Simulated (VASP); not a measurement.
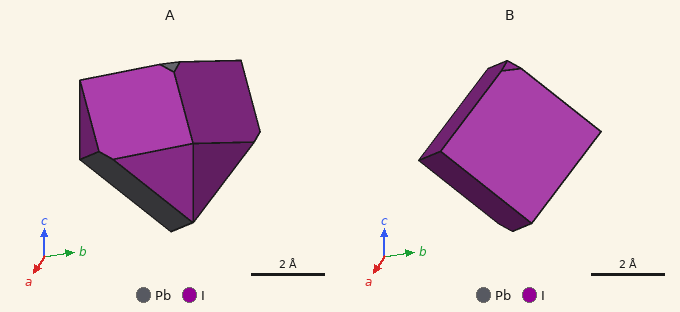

Computed Voronoi cells of the 2 sites of this structure, drawn to one scale and in one orientation; each face has the colour of the neighbour behind it.

PbI2, space group R-3m:H (No. 166), a = 4.557 Å, b = 4.557 Å, c = 20.937 Å, α = 90.00°, β = 90.00°, γ = 120.00°

| site | Wyckoff | x | y | z |
| --- | --- | --- | --- | --- |
| Pb | 3a | 0.0000 | 0.0000 | 0.0000 |
| I | 6c | 0.6667 | 0.3333 | 0.0883 |

Origin: an entry of the Crystallography Open Database, as set up for an electronic-structure calculation.

Which cell belongs to which site?

A is I (12 faces above 1 % of the solid angle, 46.1 Å³, facing I 50 %, Pb 50 %); B is Pb (6 faces above 1 % of the solid angle, 33.2 Å³, facing only I).

Timing: the PBE single point behind this (3 atoms in its input) took 3.4 min of wall time on one MPI rank of Intel Xeon Platinum 8488C (Sapphire Rapids). Launch command: `mpirun -np 1 vasp_std > vasp.out`. The host was shared, so the time is rough.
